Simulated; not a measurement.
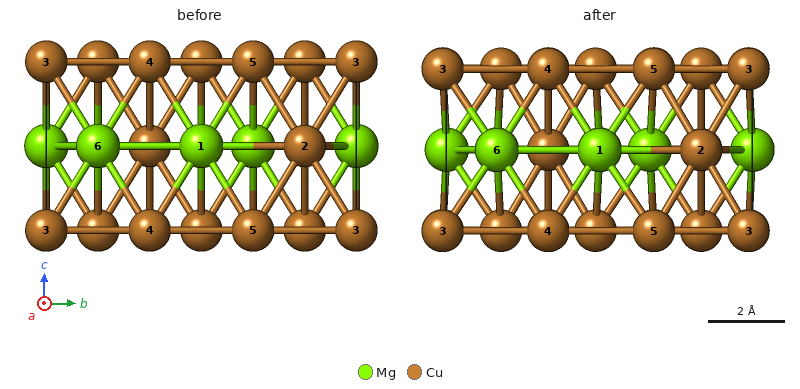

The structure of crystalline MgCu₂ (set up in C2/m) before (left) and after (right) a relaxation, at one scale.

Style: ball-and-stick. Shown: the conventional cell (2 times the calculation's cell), along the a axis. Lengths and directions refer to the drawn axes.

Case: 2 of 6 Cu sites taken by Mg, cell and atoms relaxed.

Theory: DFT PBEsol, scalar-relativistic, plane waves, PAW.

Input
```yaml
crystal:
  lattice:
    - [3.8733861007, 1.9366930503, -1.9366930503]
    - [1.9366930503, 3.8733861007, 1.9366930503]
    - [3.8733861007, -1.9366930503, 1.9366930503]
  atoms:
    - { symbol: Mg, position: [0.5, 0.0, 0.5] }
    - { symbol: Cu, position: [0.8333333333, 0.3333333333, 0.5] }
    - { symbol: Cu, position: [0.0, 0.0, 0.0] }
    - { symbol: Cu, position: [0.3333333333, 0.3333333333, 0.0] }
    - { symbol: Cu, position: [0.6666666667, 0.6666666667, 0.0] }
    - { symbol: Mg, position: [0.1666666667, 0.6666666667, 0.5] }
basis:
  ecutwfc: 420
kpoints:
  mp_grid: { grid: [10, 10, 8] }
hamiltonian:
  xc: pbesol
scf:
  occupations: { method: gaussian, width: 0.1 }
output:
  forces: true
  stress: true
  eigenvalues: true
  write_density: true
  write_potential: true
  elf: true
  volumetric_format: npy
relax:
  adjacent_minimum: "off"
  f_tol: 0.015
  max_steps: 60
  cell: { stress_tol: 0.15 }
```

Command:
```bash
dft run input.yaml --threads 1 --pin off --max-ram 2560MiB --backend cpu --events-out ev --progress --plain --runs-dir out
```

> What changed between the two?

The largest moves relative to the cell, 0.097 Å, are those of Cu3 and Cu5. Cu5 goes along +b. Largest moves by element: Cu 0.097 Å, Mg 0.011 Å. The volume changes by −6.8 %, with a 4.744 → 4.678 Å (−1.4 %), b 8.217 → 8.104 Å (−1.4 %), c 4.744 → 4.570 Å (−3.7 %), β 109.5° → 110.3°. Among the contacts that change: Cu3–Cu5 2.739 → 2.508 Å, Cu2–Cu3 2.739 → 2.606 Å, Cu2–Cu4 2.739 → 2.642 Å, Cu5–Mg6 2.739 → 2.644 Å. The space group stays C2/m (No. 12). Over 4 accepted moves (5 points after the start) the energy falls by 30.6 meV per atom. Largest force component: 0.26 eV/Å at the start, 0.0005 eV/Å at the end. Pressure: −6.10 GPa at the start and 0.02 GPa at the end. At 1 point the geometry stayed and the basis and grid were re-selected for the new cell (energy shift of 0.4 meV per atom at most each time).

The PBEsol cell relaxation behind this (6 atoms in its input) took 4.3 min of wall time on one thread of Intel Xeon 6975P-C (Granite Rapids), with a peak memory of 0.99 GiB. The host was shared, so the time is rough. The program was a development build.
